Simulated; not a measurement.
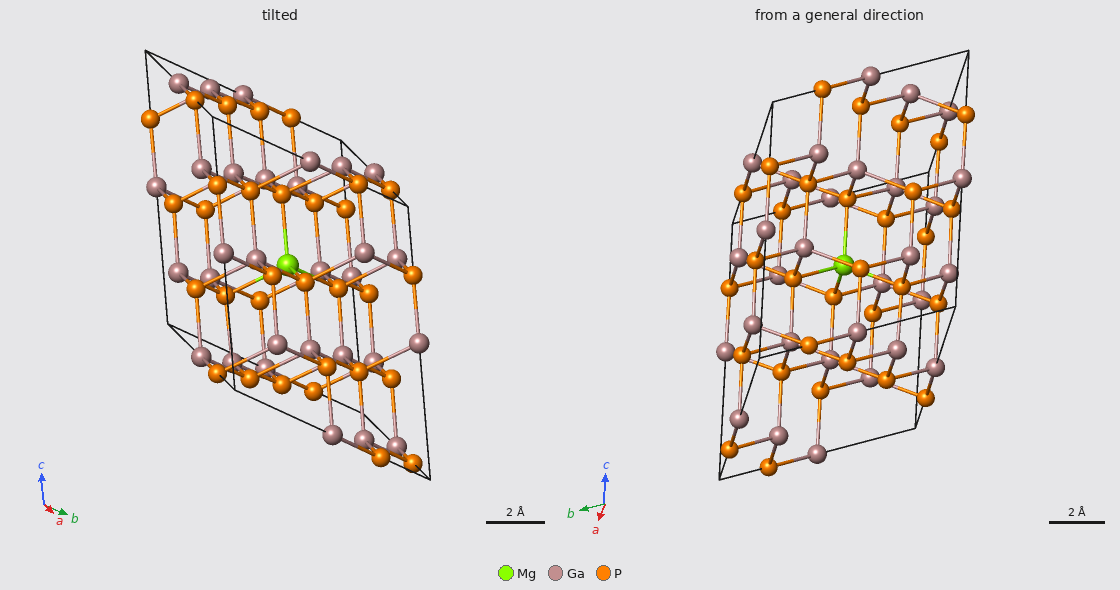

Ball-and-stick drawing of the structure, looking slightly off an axis and from a general direction. The supercell is drawn as a box. The host is GaP, in a cell of 32 sites, and the cell carries a charge of -1.

Question: Spot the defect.

Answer: Magnesium on a gallium site (a substitutional impurity). It is bonded to four P in a tetrahedral arrangement at about 2.5 Å.

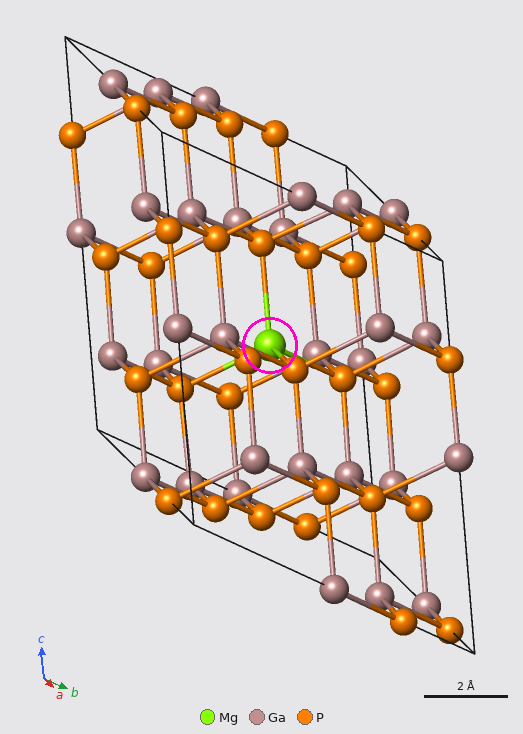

The same cell with a ring at the defect's site.

The atoms were relaxed in the host's cell with DFT PBE, scalar-relativistic, plane waves, PAW.

Run time: the PBE relaxation behind this (32 atoms in its input) needed 35 s of wall time on 8 threads of Arm Neoverse N1, with a peak memory of 1.5 GiB. The machine was shared, so the time is rough. The program was a development build.
